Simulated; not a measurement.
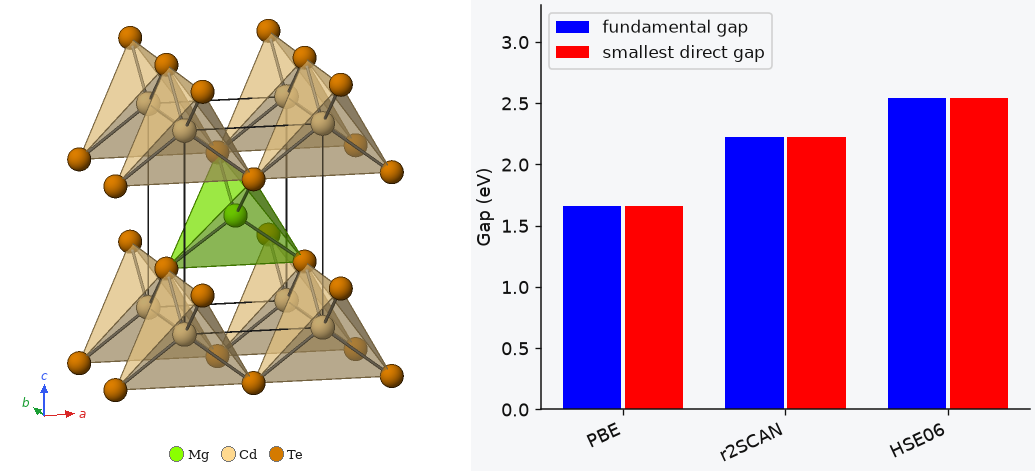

Gaps of MgCdTe₂, space group P-4m2, 4 atoms in the cell, biaxial (xy) strain −3.3%, at several levels of theory on one cell (plane waves and PAW; edges over the mesh and the special points).

Question: How does the gap depend on the level, and does its kind change?

Answer: In rising order: PBE 1.66 eV, r2SCAN 2.22 eV and HSE06 2.54 eV. It is direct at every level.

Timing: 3 timed runs behind this (inputs of 4 atoms) took 6.7 s to 2.1 min of wall time each, on 4 threads of Arm Neoverse N1. The hosts were shared, and the program was a development build.
